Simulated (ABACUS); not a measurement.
# KBr: 7 runs along one coordinate

System: KBr (Pm-3m, 2 atoms in the cell).
Method: Kohn-Sham DFT of a periodic cell, PBE, PseudoDojo NC SR 0.4.1 PBE standard, no spin polarisation (ABACUS 3.10.1).

The 7 runs differ only in the geometry, by an even scaling of the cell at fixed fractional positions. The structure derives from a Materials Project entry.

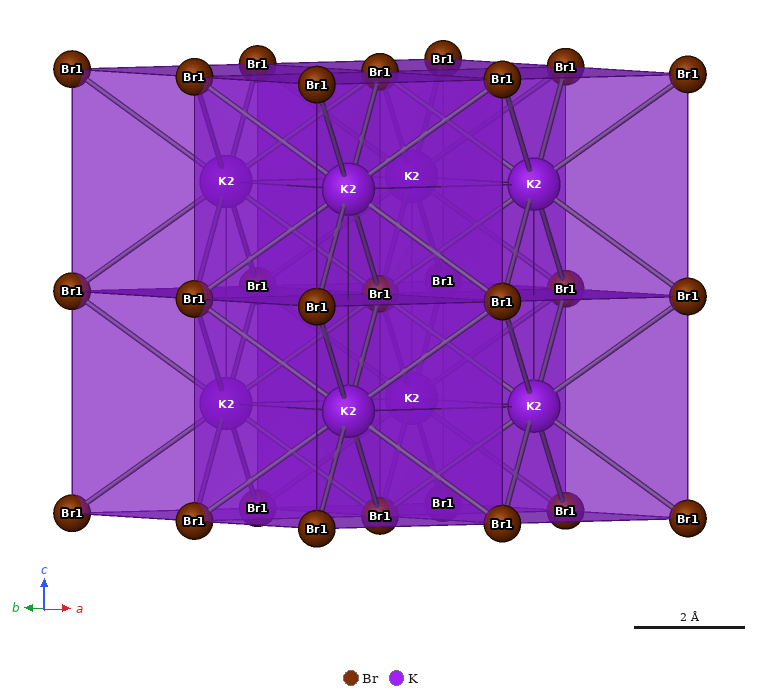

Figure 1. The structure of run 4 (polyhedral view of the cell of the calculation, seen at an oblique angle; polyhedra are completed across the faces of the cell; atoms are numbered from 1 in the order of the input).

### Input of run 4
```
INPUT_PARAMETERS
suffix              KBr
calculation         scf
basis_type          lcao
pseudo_dir          ./
orbital_dir         ./
symmetry            1
dft_functional      pbe
ecutwfc             100
pseudo_rcut         10
nspin               1
nbands              12
ks_solver           genelpa
smearing_method     fd
smearing_sigma      0.00367493
scf_thr             1e-07
scf_nmax            100
mixing_type         broyden
mixing_beta         0.7
cal_force           1
cal_stress          1
out_mul             1
```

### File STRU of run 4
```
ATOMIC_SPECIES
Br 79.9040 Br.upf
K 39.0983 K.upf

NUMERICAL_ORBITAL
Br_confined-atom_7au_2s2p1d.orb
K_confined-atom_10au_3s2p1d.orb

LATTICE_CONSTANT
1.8897261246

LATTICE_VECTORS
4.0434990000 0.0000000000 0.0000000000
0.0000000000 4.0434990000 0.0000000000
0.0000000000 0.0000000000 4.0434990000

ATOMIC_POSITIONS
Direct

Br
0.0
1
0.5000000000 0.5000000000 0.5000000000 1 1 1

K
0.0
1
0.0000000000 0.0000000000 0.0000000000 1 1 1
```

### File KPT of run 4
```
K_POINTS
0
Gamma
7 7 7 0 0 0
```

Command:
```bash
OMP_NUM_THREADS=1 mpirun -np 4 abacus > log
```

Run 5 differs from it as follows:
```diff
-4.0434990000 0.0000000000 0.0000000000
-0.0000000000 4.0434990000 0.0000000000
-0.0000000000 0.0000000000 4.0434990000
+4.0702779195 0.0000000000 0.0000000000
+0.0000000000 4.0702779195 0.0000000000
+0.0000000000 0.0000000000 4.0702779195
```

### Results, with one run withheld

| run | volume per atom (Å³) | free energy per atom, from the lowest run given (meV) | pressure (GPa) | gap on the mesh (eV) |
| --- | --- | --- | --- | --- |
| 1 | 31.072 | 4.02 | 0.92 | 4.10 |
| 2 | 31.733 | 1.15 | 0.48 | 4.03 |
| 3 | 32.394 | 0.00 | 0.09 | 3.96 |
| 4 | 33.055 | 0.38 | −0.26 | 3.90 |
| 5 | 33.716 | ? | ? | ? |
| 6 | 34.378 | 5.11 | −0.86 | 3.79 |
| 7 | 35.039 | 9.17 | −1.11 | 3.73 |

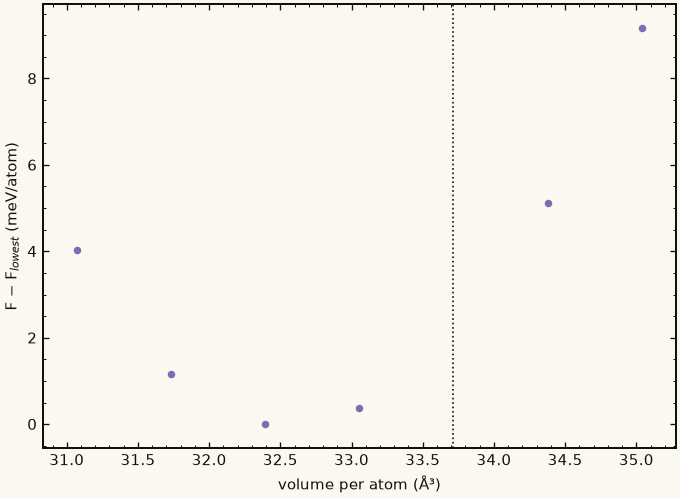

Figure 2. Free energy per atom of the runs given; the dotted line marks run 5.

Fit the runs given and predict run 5.

A cubic polynomial in V^(−2/3) (the Birch–Murnaghan form), fitted to the 6 runs given, misses them by under 0.01 meV per atom. With x = V^(−2/3) − 0.09740 Å⁻², it reads F = 0.16034 − 584.34 x + 4.1995e+05 x² + 1.3501e+06 x³ (meV per atom). At run 5 it gives 2.13 meV per atom, and the run itself gives 2.13. The slope of the fit gives a pressure −dF/dV of −0.58 GPa there, and the run prints −0.58 GPa. The fit has its minimum at 32.549 Å³ per atom, where V d²F/dV² gives 17.8 GPa: the bulk modulus at this level, since symmetry fixes the shape and the positions. The gap on the mesh goes, without turning, from 4.10 eV in run 1 to 3.73 eV in run 7; run 5 has 3.84 eV. These are gaps of this functional on this mesh, which can miss the band edges; they aren't the measured gap.

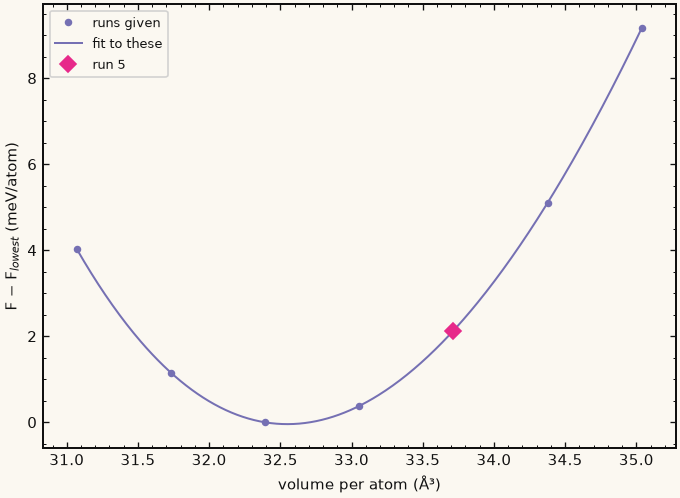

Figure 3. The fit and the withheld run.

### Some lines of the output (run 5)
```
[...]
 E_Fermi        0.2171872834         2.9549845868
 E_Fermi        0.3600932072         4.8993194284
 E_Fermi        0.3572406110         4.8605078667
 E_Fermi        0.3528110425         4.8002404947
 E_Fermi        0.3525980088         4.7973420230
 E_Fermi        0.3525256644         4.7963577270
 E_Fermi        0.3525284962         4.7963962558
 E_Fermi        0.3525264199         4.7963680059
 E_KS(sigma->0) -91.8221915220       -1249.3050075466
 E_Fermi        0.3525261980         4.7963649870
 final etot is -1249.3050075 eV
 EFERMI = 4.796364987 eV
 TOTAL-PRESSURE: -5.791915 KBAR
 !FINAL_ETOT_IS -1249.3050075465589543 eV
```

Notes: Points of doubt noted for this run: home made orbitals.

Wall-clock times with 2 atoms in the input: PBE equation of state (6 runs), 3.8 to 4.7 s each; PBE single point, 4.6 s. They ran on 4 MPI ranks of AMD EPYC 7B13 (Zen 3). The times give a sense of scale, and aren't a controlled comparison. The hosts were shared, so the times are rough.
